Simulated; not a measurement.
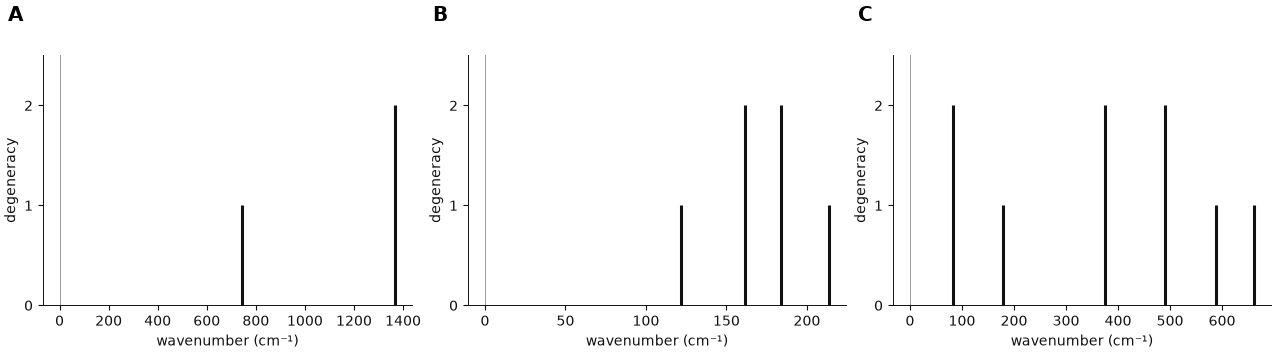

Each panel shows the zone-centre optical phonon frequencies (the three acoustic modes are left out) for one of these solids: BN, R3m (No. 160), 8.9 Å³/atom; TaN, P6_3mc (No. 186), 12.8 Å³/atom; Ti, P6/mmm (No. 191), 16.9 Å³/atom.

Calculation: harmonic phonon frequencies at the zone centre with atoms at rest in the given cell, without the long-range term of polar modes, the three translations left out, imaginary frequencies are negative; plane waves with PAW datasets, Γ-centred k mesh. Level: PBEsol, no spin polarisation.

**Which panel belongs to which solid?**

A is BN (modes from 744.9 to 1367.8 cm⁻¹); B is Ti (modes from 121.7 to 213.5 cm⁻¹); C is TaN (modes from 82.6 to 660.7 cm⁻¹).

For TaN, limits of the calculation: metal sensitive to the k mesh.

For Ti, limits of the calculation: bands taken in; lies under the reference phase in this functional; metal sensitive to the k mesh.

Run times: 3 timed runs behind this (PBEsol phonon) needed 64 s to 4.6 min of wall time each, on one thread of various AMD EPYC, Arm Neoverse and Intel Xeon processors. The hosts were shared, so the times are rough. The program was a development build.
